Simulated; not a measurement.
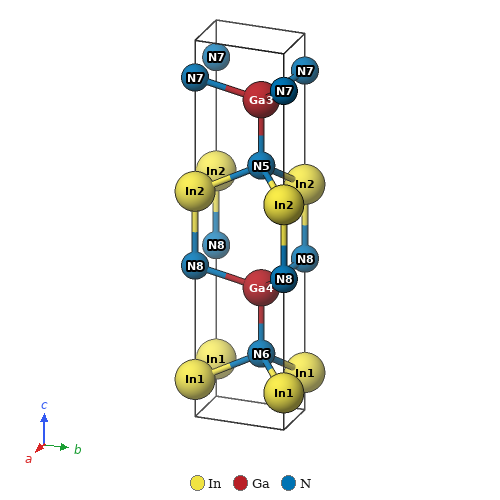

The system is InGaN₂ (P3m1, No. 156; 8 atoms in the cell); the picture shows the reference structure. 
- Rigid slide and opening across a plane, one cut a cell; the plane is (0 0 1) of the conventional cell, and the faces at the cut hold N and In.
- Coordinates scanned: (1) slide along a1 + 0 a2 (3.354 Å); (2) opening across the cut.
- Nothing is relaxed (rigid halves).
- Grid: 6 × 5 points; 20 points were computed and 10 follow by symmetry.
- Points are written as (first, second).
- All energies are given in mJ/m² relative to the lowest grid point.
- The band gap closes in part of the range.
- Level of theory: DFT PBEsol, scalar-relativistic, plane waves, PAW. Settings: cutoff 520 eV, k-mesh 11×11×3 in the order of the run's cell vectors, gaussian smearing 0.03 eV, no spin polarisation.

Its coordinates:

```xyz
8
Lattice="-3.3538 0.0000 0.0000 -1.6769 -2.9045 0.0000 0.0000 0.0000 11.0011" Properties=species:S:1:pos:R:3 pbc="T T T"
In    0.0000    0.0000    1.0847
In    0.0000    0.0000    6.5853
Ga   -3.3538   -1.9363    9.3290
Ga   -3.3538   -1.9363    3.8284
N    -3.3538   -1.9363    7.4046
N    -3.3538   -1.9363    1.9040
N     0.0000    0.0000    9.9156
N     0.0000    0.0000    4.4150
```

The input of one point:

```yaml
crystal:
  lattice:
    - [-3.3538133462, 0.0, 0.0]
    - [-1.6769066731, -2.9044875574, 0.0]
    - [0.0, 0.0, 11.0011161654]
  atoms:
    - { symbol: In, position: [0.0, 0.0, 0.4985506095] }
    - { symbol: In, position: [0.0, 0.0, 0.9985506095] }
    - { symbol: Ga, position: [0.6666666667, 0.6666666667, 0.2479508715] }
    - { symbol: Ga, position: [0.6666666667, 0.6666666667, 0.7479508715] }
    - { symbol: "N", position: [0.6666666667, 0.6666666667, 0.0730234228] }
    - { symbol: "N", position: [0.6666666667, 0.6666666667, 0.5730234228] }
    - { symbol: "N", position: [0.0, 0.0, 0.3012745963] }
    - { symbol: "N", position: [0.0, 0.0, 0.8012745963] }
basis:
  ecutwfc: 520.0
kpoints:
  mp_grid: { grid: [11, 11, 3] }
hamiltonian:
  xc: pbesol
  pseudopotentials: { kind: paw, paw: { folder: soft_1 } }
scf:
  occupations: { method: gaussian, width: 0.03 }
output:
  forces: true
  stress: true
  eigenvalues: true
```

Range: slide along a1 + 0 a2 (3.354 Å) from 0.000 to 0.833; opening across the cut from −0.25 to 2.20 Å.

What will the energy surface look like?

The lowest grid point is at (0.000, 0.00 Å). No other kind of well shows on this grid. The highest grid point, (0.500, 2.20 Å), lies 4459 mJ/m² above the lowest. On the interpolated surface the easiest way out of the lowest well to its copy in the next cell or period passes a barrier of about 1400 mJ/m².

| second ↓, first → | 0/6 | 1/6 | 2/6 | 3/6 | 4/6 | 5/6 |
| --- | --- | --- | --- | --- | --- | --- |
| 2.20 | 4398 | 4413 | 4443 | 4459 | 4443 | 4413 |
| 1.00 | 2599 | 2721 | 2986 | 3136 | 2986 | 2721 |
| 0.40 | 817 | 1069 | 1631 | 1953 | 1631 | 1069 |
| 0.00 | 0 | 247 | 931 | 1378 | 931 | 247 |
| −0.25 | 818 | 713 | 1066 | 1511 | 1066 | 713 |

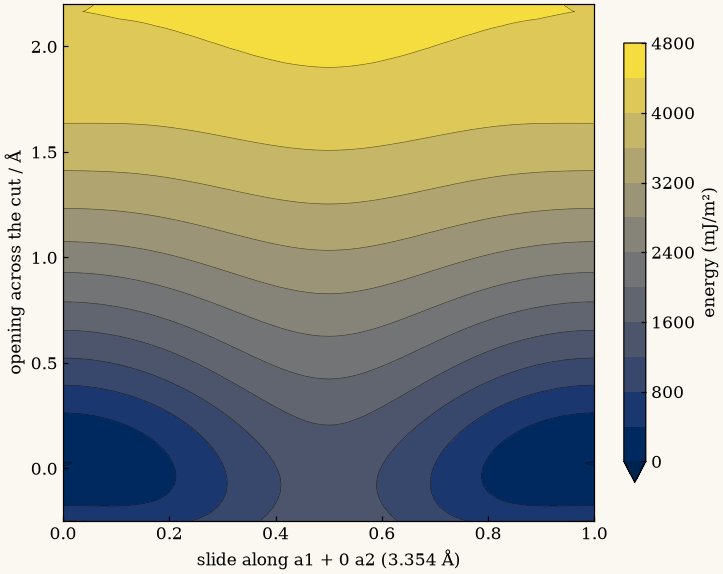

In the figure: filled contours. Between grid points the surface is interpolated.

Time for the 20 points that were run: 38 min on 2 threads of Arm Neoverse N1, with other jobs on the host.
